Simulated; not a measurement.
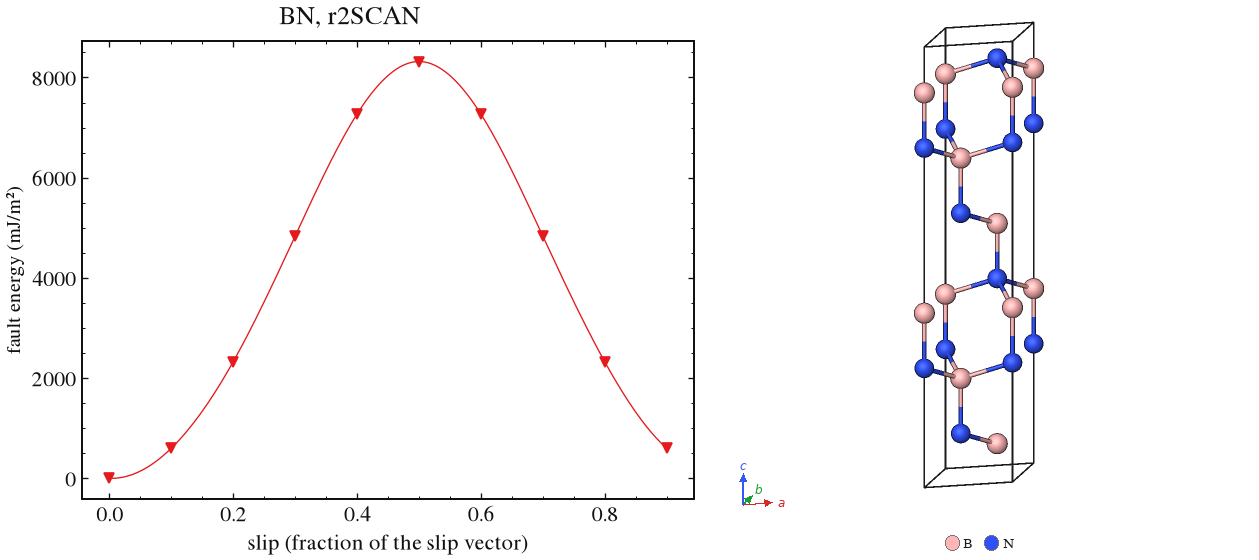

Plotted: fault energy against slip for BN, space group F-43m (No. 216). The cell is drawn beside the plot.

Starting cell:
```xyz
12
Lattice="1.8130 -1.8130 0.0000 1.8130 0.0000 -1.8130 7.2520 7.2520 7.2520" Properties=species:S:1:pos:R:3 pbc="T T T"
B     2.8703   -0.7557   -0.7557
B     6.4963    6.4963    6.4963
B     2.8703    1.0573    1.0573
B     6.4963    2.8703    2.8703
B     2.8703    2.8703    2.8703
B     6.4963    4.6833    4.6833
N     5.5898    1.9638    1.9638
N     5.5898    0.1508    0.1508
N     5.5898    3.7768    3.7768
N     9.2158    5.5898    5.5898
N     5.5898    5.5898    5.5898
N     1.9638    0.1508    0.1508
```

Method: rigid slide of a crystal across a plane by tilting cell vector c, one fault a cell, unrelaxed, by plane-wave density functional theory with PAW datasets, free energies less that of the undisturbed cell; scalar-relativistic. Level: r2SCAN, no spin polarisation.

wave cutoff 500 eV; k mesh 10×10×2; occupations Gaussian; smearing width 0.05 eV; k shift (0, 0, 0) (mesh steps); start as given; height of the cut 0 (fraction of cell vector c); slip vector (1, 0) (multiples of cell vectors a and b).

The points at slip 0.6, 0.7, 0.8 and 0.9 follow from computed ones by symmetry.

From this curve and the settings, what does the calculation give for the shear traction and gap on the k mesh at the same points?

The shear traction goes from 0 GPa at slip 0.0 to −46 GPa at 0.9, not monotonically, with a high of 104 GPa at 0.3 and a low of −104 GPa at 0.7. The gap on the k mesh stays open and runs from 4.985 eV at slip 0.0 to 4.616 eV at 0.9, with its least value, 2.899 eV, at 0.4.

| slip (fraction of the slip vector) | shear traction (GPa) | gap on the k mesh (eV) |
| --- | --- | --- |
| 0.0 | 0 | 4.985 |
| 0.1 | 46 | 4.616 |
| 0.2 | 86 | 4.067 |
| 0.3 | 104 | 3.363 |
| 0.4 | 77 | 2.899 |
| 0.5 | 0 | 3.318 |
| 0.6 | −77 | 2.899 |
| 0.7 | −104 | 3.363 |
| 0.8 | −86 | 4.067 |
| 0.9 | −46 | 4.616 |

Keep in mind: reference crystal is not relaxed.

Run times: 6 of the runs behind this (r2SCAN single point; inputs of 12 atoms) took 3 to 47 s of wall time each (median 45 s), on 2 threads of Intel Xeon 6975P-C (Granite Rapids) or Intel Xeon at 2.5 GHz (Skylake/Cascade Lake). Launch command: `dft run input.yaml --threads 2 --pin off --max-ram 5120MiB --backend cpu --events-out ev --progress --plain --runs-dir out`. The hosts were shared with other jobs. The program was a development build.
